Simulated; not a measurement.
**GaP: a failed or faulty run and its cure**

System: GaP (4 atoms in the cell).
Method of run A: DFT, PBEsol, plane waves, PAW.

The structure derives from a Materials Project entry. Text and figures count atoms from 1; the logs count them from 0 in places.

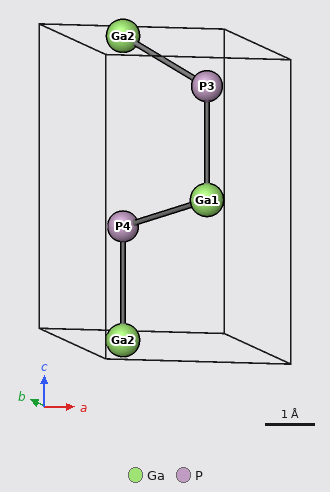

Fig. 1: The structure (ball-and-stick view of the cell of the calculation, seen slightly off an axis; atoms are numbered from 1 in the order of the input).

**Input file, run A**
```yaml
crystal:
  lattice:
    - [3.8417188846, 0.0, 0.0]
    - [-1.9208594423, 3.3270261483, 0.0]
    - [0.0, 0.0, 6.33293273]
  atoms:
    - { symbol: Ga, position: [0.6666666667, 0.3333333333, 0.50005449] }
    - { symbol: Ga, position: [0.3333333333, 0.6666666667, 5.449e-05] }
    - { symbol: P, position: [0.6666666667, 0.3333333333, 0.87394551] }
    - { symbol: P, position: [0.3333333333, 0.6666666667, 0.37394551] }
basis:
  ecutwfc: 420
kpoints:
  mp_grid: { grid: [12, 12, 6] }
hamiltonian:
  xc: pbesol
scf:
  occupations: { method: gaussian, width: 0.05 }
  max_iter: 80
output:
  forces: true
  eigenvalues: true
  stress: true
accuracy: 2.5
```

Command:
```bash
dft run input.yaml --threads 1 --pin off --max-ram 2560MiB --backend cpu --events-out ev --progress --plain --runs-dir out
```

Hardware: 1 thread of Intel Xeon @ 2.70GHz, 189 GiB of memory available, shared host.

**Output (run A)**
```
Error: YAML parse error: error: line 24 column 1: unknown variant `2.5`, expected one of low, medium, high
  --> <input>:24:1
   |
22 |   eigenvalues: true
23 |   stress: true
24 | accuracy: 2.5
   | ^ unknown variant `2.5`, expected one of low, medium, high
```

What should be changed in this input?

Answer. This input holds a deliberate fault: a value of the wrong type (`accuracy`). The program refused the input: “YAML parse error: error: line 24 column 1: unknown variant `2.5`, expected one of low, medium, high --> <input>:24:1 | 22 | eigenvalues: true 23 | stress: true 24 | accuracy: 2.5 | ^ unknown variant `2.5`, expected one of low, medium, high”

A run of the same system that converges differs from this input as follows (lines with − go, lines with + come):
```diff
-  max_iter: 80
-accuracy: 2.5
```

**Output, shortened to warnings, some set-up lines, iterations and results (run B)**
```
Basis set: ecut = 420 eV, 1581 PW (Γ), exchange–correlation on 54×54×90 points (8 copies of the dense FFT grid, shifted against one another)
Symmetry: 12 space group operations
k-points: 76 of 864 (time reversal used)
Initial density: superposition of atomic densities (neutral atoms: chi_scale 0, normalization atom), corrected by the library's trained network
[...]
SCF iter   1: F=—  HF=-8968.091957 eV  |F-HF|=—  |Δ(HF+E_count)|=         —  Δρ=4.48e-3  dr2=2.60e-2  ethr=1.77e-3  ⟨swp⟩=6.2  Hψ=8439  notcnv=0
SCF iter   2: F=—  HF=-8968.081474 eV  |F-HF|=—  |Δ(HF+E_count)|=   1.05e-2  Δρ=2.14e-3  dr2=5.02e-3  ethr=7.23e-5  ⟨swp⟩=2.0  Hψ=2764  notcnv=0
SCF iter   3: F=—  HF=-8968.080512 eV  |F-HF|=—  |Δ(HF+E_count)|=   9.63e-4  Δρ=7.74e-4  dr2=3.91e-4  ethr=1.39e-5  ⟨swp⟩=2.0  Hψ=3050  notcnv=0
SCF iter   4: F=—  HF=-8968.080289 eV  |F-HF|=—  |Δ(HF+E_count)|=   2.23e-4  Δρ=3.01e-4  dr2=1.21e-4  ethr=1.09e-6  ⟨swp⟩=2.0  Hψ=3045  notcnv=0
SCF iter   5: F=—  HF=-8968.080326 eV  |F-HF|=—  |Δ(HF+E_count)|=   3.78e-5  Δρ=9.73e-5  dr2=1.24e-5  ethr=3.36e-7  ⟨swp⟩=2.2  Hψ=2086  notcnv=0
SCF iter   6: F=—  HF=-8968.080337 eV  |F-HF|=—  |Δ(HF+E_count)|=   1.05e-5  Δρ=1.99e-5  dr2=3.61e-7  ethr=3.44e-8  ⟨swp⟩=2.0  Hψ=3072  notcnv=0
SCF iter   7: F=-8968.080338 eV  HF=-8968.080338 eV  |F-HF|=1.38e-8  |Δ(HF+E_count)|=   7.00e-7  Δρ=3.12e-6  dr2=9.27e-9  ethr=2.78e-10  ⟨swp⟩=7.4  Hψ=7838  notcnv=0
SCF 1 converged in 7 iterations: F = -8968.080338 eV  dr2 = 9.27e-9
SCF converged after 7 iterations
Free energy (F): -8968.080338 eV
Harris-Foulkes:  -8968.080338 eV  (|F-HF|=1.38e-8)
Internal energy: -8968.080338 eV  (E = F + TS)
E sigma→0 (E₀):  -8968.080338 eV
Fermi energy:    7.734656 eV
--- Per-component energies (eV) ---
  E_band       = -120.672659
  E_kinetic    = 372.206527
  E_local      = -4408.218215  (includes V_loc(G=0)·N_el)
  E_nonlocal   = 920.261681
  E_hartree    = 2035.548897
  E_xc         = -259.288037
  E_vxc        = -237.956790  (∫ρ·V_xc dr)
  E_paw        = -5007.472769  (= ΣΔE_a)
  E_vpaw       = -838.064927  (= ΣTr[D̂ρ^β])
  E_aug_tail   = -0.000211  (compensation charges beyond the density's cutoff)
  E_ewald      = -2622.936358
  E_core_change = 1.818148  (= ΣΔE_core)
  E_smearing   = -0.000000  (= −TS)
  E_closure    = -0.000000  (closes the sum)
  Σ components = -8968.080338   (vs F -8968.080338, Δ=0.00e0)
--- Forces (eV/Å), atoms counted from 1 ---
  atom   1  Ga     0.00000000     0.00000000    -0.00288582
  atom   2  Ga    -0.00000000    -0.00000000    -0.00288582
  atom   3  P      0.00000000     0.00000000     0.00288758
  atom   4  P     -0.00000000    -0.00000000     0.00288758
  max |Σ_I F_I| component: 3.52e-6 eV/Å
--- Stress (GPa, compression-positive) ---
       -0.577196       0.000000       0.000000
        0.000000      -0.577196       0.000000
        0.000000       0.000000      -0.567509
  P = ⅓ Tr σ = -0.5740 GPa (-5.740 kbar)
```

**The two runs side by side**

| quantity | run A | run B |
| --- | --- | --- |
| outcome | refused | converged |
| free energy per atom (eV) | – | −2242.0201 |
| gap on the mesh (eV) | – | 1.27 |
| pressure (GPa) | – | −0.57 |
| volume per atom (Å³) | – | 20.24 |
| largest force (eV/Å) | – | 0.003 |
| SCF iterations | – | 7 |
| irreducible k-points | – | 76 |
| plane waves at Γ | – | 1581 |
